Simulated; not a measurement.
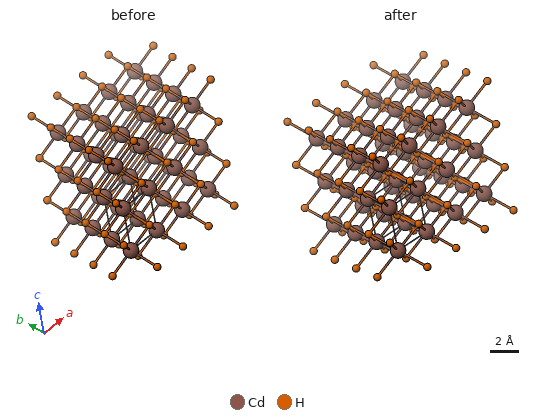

The structure of solid CdH (set up in R-3m) (coarse preliminary run) before (left) and after (right) a relaxation, at one scale.

The picture is a ball-and-stick view of the cell of the calculation, repeated 3 × 3 × 2 with one cell outlined, seen slightly off an axis.

Case: 1 H put on empty site 1 of 1 host cells, relaxed.

Computed with an electronic-structure code, DFT PBE, scalar-relativistic, plane waves, PAW.

Input
```yaml
crystal:
  lattice:
    - [1.6674371814, 0.9626953055, 2.3955649839]
    - [-1.6674371814, 0.9626953055, 2.3955649839]
    - [0.0, -1.925390611, 2.3955649839]
  atoms:
    - { symbol: Cd, position: [0.0, 0.0, 0.0] }
    - { symbol: H, position: [0.5, 0.5, 0.5] }
basis:
  ecutwfc: 420
kpoints:
  mp_grid: { grid: [6, 6, 6] }
hamiltonian:
  xc: pbe
scf:
  occupations: { method: gaussian, width: 0.1 }
output:
  forces: true
  stress: true
  eigenvalues: true
relax:
  adjacent_minimum: "off"
  f_tol: 0.0325
  max_steps: 70
  cell: { stress_tol: 0.24 }
```

Run as
```bash
dft run input.yaml --threads 2 --pin off --max-ram 5120MiB --backend cpu --events-out ev --progress --plain --runs-dir out
```

> Summarise the run.

No atom moves by more than 0.005 Å relative to the cell. The drawn cell changes as follows: a = b = c 3.073 → 3.145 Å (+2.3 %), α 65.7° → 72.6°, β 65.7° → 72.6°, γ 65.7° → 72.6°; the volume changes by +19.4 %. Some distances before and after: Cd1–H2 2.268 → 2.437 Å. The space group stays R-3m (No. 166). The energy falls by 103 meV per atom in 5 accepted moves (8 points after the start). All forces vanish by symmetry, so only the cell relaxes. Pressure: 13.48 GPa at the start and 0.05 GPa at the end. The line search rejected the trial step at point 4 of the run, counted from 0. The SCF was repeated twice at an unchanged geometry on a basis and grid sized afresh for the cell, which shifted the energy by 3.2 meV per atom at most.

Time and hardware: the PBE cell relaxation behind this (2 atoms in its input) took 3.6 s on 2 threads of Arm Neoverse V2, with a peak memory of 0.29 GiB. The machine was shared, so the time is rough. The program was a development build.
